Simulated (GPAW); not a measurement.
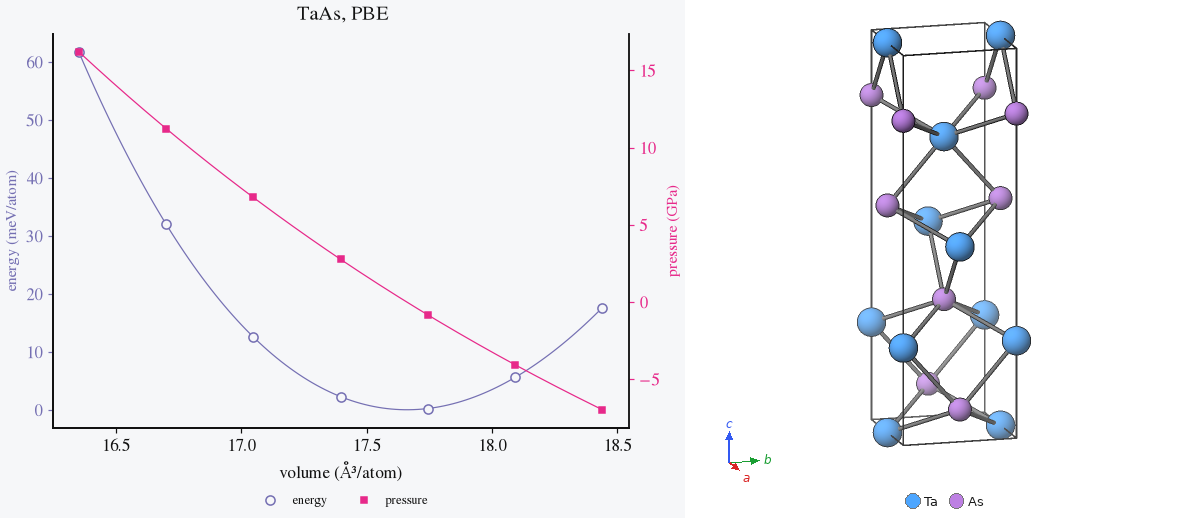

The picture above shows the energy and pressure against volume for TaAs, space group I4_1md (No. 109). The conventional cell is drawn beside the plot.

The given structure:
```xyz
4
Lattice="-1.7218 1.7218 5.8679 1.7218 -1.7218 5.8679 1.7218 1.7218 -5.8679" Properties=species:S:1:pos:R:3 pbc="T T T"
Ta    0.0000    0.0000    5.8676
Ta    1.7218    0.0000    2.9336
As    0.0000    0.0000    0.9698
As    0.0000    1.7218    3.9037
```

Calculation (GPAW 26.7.0): PAW DFT in plane waves, on a grid or in atomic orbitals, no spin polarisation; energies at scaled volumes of the given cell, shape and fractions fixed, counted from the fit's minimum, third-order Birch-Murnaghan fit. Level: PBE.

```tsv
setting	value
k mesh	7×7×7
occupations	Fermi–Dirac
smearing width	0.05 eV
potentials	GPAW PAW data sets (gpaw data 1.2.1)
wave cutoff	600 eV
program settings	basis pw
```

### How stiff is the solid, and where is its volume at rest?

A third-order Birch–Murnaghan fit gives V0 = 17.66 Å³/atom, B0 = 178 GPa and B′ = 4.4.

### What does the pressure do across the range?

It falls from 16.20 GPa at volume 16.35 Å³/atom to −6.98 GPa at 18.44 Å³/atom, and changes sign near 17.66 Å³/atom.

Keep in mind: the atomic fractions, and in a volume scan the shape, are frozen while scaling, which makes layered, chain and framework solids too stiff.

Cost: the PBE equation of state behind this (4 atoms in its input) needed 14 min of wall time on 4 MPI ranks of Intel Xeon at 2.5 GHz (Skylake/Cascade Lake). The host was shared with other jobs.
